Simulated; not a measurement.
System: ZrO2.

The calculation's input:

```
crystal:
  lattice:
    - [10.37387436, 0.0, 0.0]
    - [0.0, 3.47490963, 0.0]
    - [0.0, 0.0, 3.79293296]
  atoms:
    - { symbol: Zr, position: [0.88074546, 0.75, 0.74994963] }
    - { symbol: Zr, position: [0.38074546, 0.75, 0.75005037] }
    - { symbol: Zr, position: [0.11925454, 0.25, 0.25005037] }
    - { symbol: Zr, position: [0.61925454, 0.25, 0.24994963] }
    - { symbol: O, position: [0.21562695, 0.75, 0.40126406] }
    - { symbol: O, position: [0.71562695, 0.75, 0.09873594] }
    - { symbol: O, position: [0.47349651, 0.75, 0.25993378] }
    - { symbol: O, position: [0.97349651, 0.75, 0.24006622] }
    - { symbol: O, position: [0.52650349, 0.25, 0.74006622] }
    - { symbol: O, position: [0.02650349, 0.25, 0.75993378] }
    - { symbol: O, position: [0.78437305, 0.25, 0.59873594] }
    - { symbol: O, position: [0.28437305, 0.25, 0.90126406] }
kpoints:
  mp_grid: { grid: [3, 7, 6] }
scf:
  occupations: { method: fermi_dirac, width: 0.02 }
hamiltonian:
  xc: pbe
  pseudopotentials: { kind: paw, frozen_core: stored }
output:
  forces: true
  stress: true
  populations: true
  efg: { quadrupole_moments_barn: { Zr: -0.176, O: -0.02558 } }
  write_density: true
  write_potential: true
  elf: true
  volumetric_format: npy
```

Run with:

```sh
dft run input.yaml --threads 1 --pin off --max-ram 3072MiB --backend cpu --events-out ev --progress --plain --runs-dir out
```

Below, planes, directions and counts refer to the conventional cell (a = 10.37 Å, b = 3.47 Å, c = 3.79 Å, α = 90.00°, β = 90.00°, γ = 90.00°).

Space group Pnma; a structure from a database of computed crystals, not necessarily the ambient phase; computed pressure about 4 GPa in this cell.

The calculation used DFT, PBE, plane-wave PAW, default files, scalar-relativistic, frozen cores.

### What will maps of the valence pseudo-density and electron localisation function show?

Zr–O (2.30 Å): ρ is about 0.41 e/Å³ halfway; the ELF peaks at about 0.85 in the valence shell of O, 0.6 Å from its nucleus, and drops to about 0.15 between the two atoms; no localised pair shows between them.

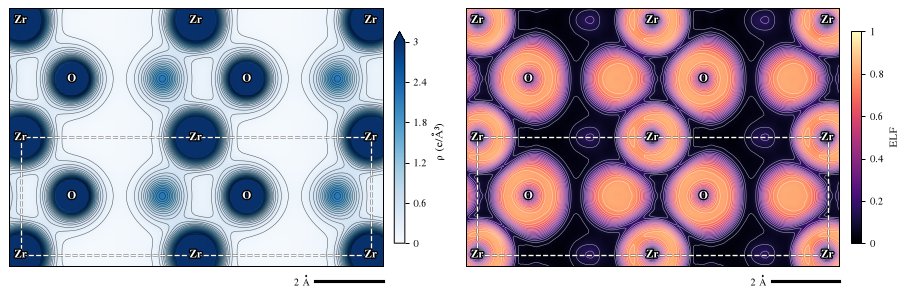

Computed valence pseudo-density and electron localisation function on the (001) plane of the conventional cell, in this order. Atoms just off the plane (O, 0.6 Å away) can leave unmarked features too.

Core electrons are frozen (PAW), and the valence fields are smoothed inside the atomic spheres.

Time and hardware: the run behind this (12 atoms in its input) took 12 s of wall time on one thread of AMD EPYC 9R14 (Zen 4), with a peak memory of 0.54 GiB. The host was shared, and the program was a development build.
